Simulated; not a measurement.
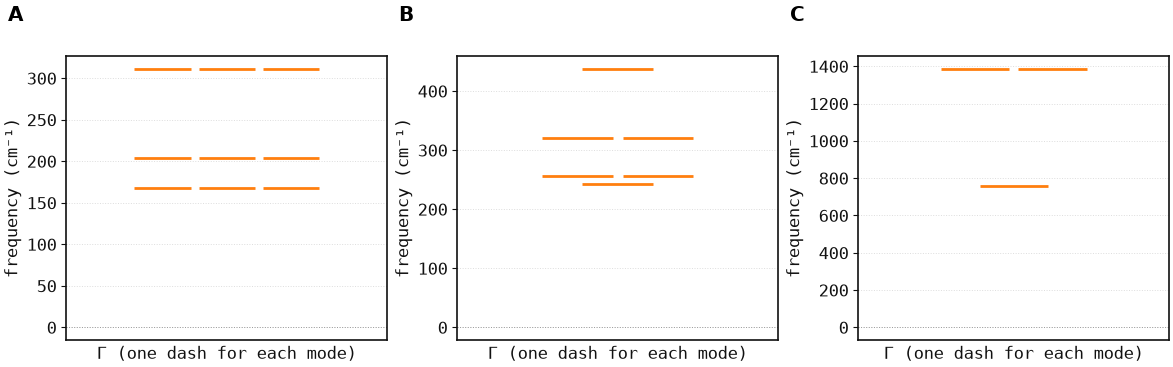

Each panel shows the zone-centre optical phonon frequencies (the three acoustic modes are left out) for one of these solids: Al₂Ru, I4/mmm (No. 139), 13.6 Å³/atom; AlCu₃, Pm-3m (No. 221), 11.6 Å³/atom; BN, R3m (No. 160), 8.6 Å³/atom.

Method: harmonic phonon frequencies at the zone centre with atoms at rest in the given cell, without the long-range term of polar modes, the three translations left out, imaginary frequencies are negative; plane waves with PAW datasets, Γ-centred k mesh. Level: LDA, no spin polarisation.

### Match the panels to the solids.

A is AlCu₃ (modes from 168.4 to 311.4 cm⁻¹); B is Al₂Ru (modes from 242.8 to 437.8 cm⁻¹); C is BN (modes from 758.0 to 1386.8 cm⁻¹).

For Al₂Ru, limits of the calculation: metal sensitive to the k mesh.

For AlCu₃, limits of the calculation: metal sensitive to the k mesh.

For BN, limits of the calculation: symmetry narrowed by fft grid.

Cost: 3 timed runs behind this (LDA phonon) took 84 s to 2.5 min of wall time each, on one thread of various AMD EPYC and Intel Xeon processors. The hosts were shared, and the program was a development build.
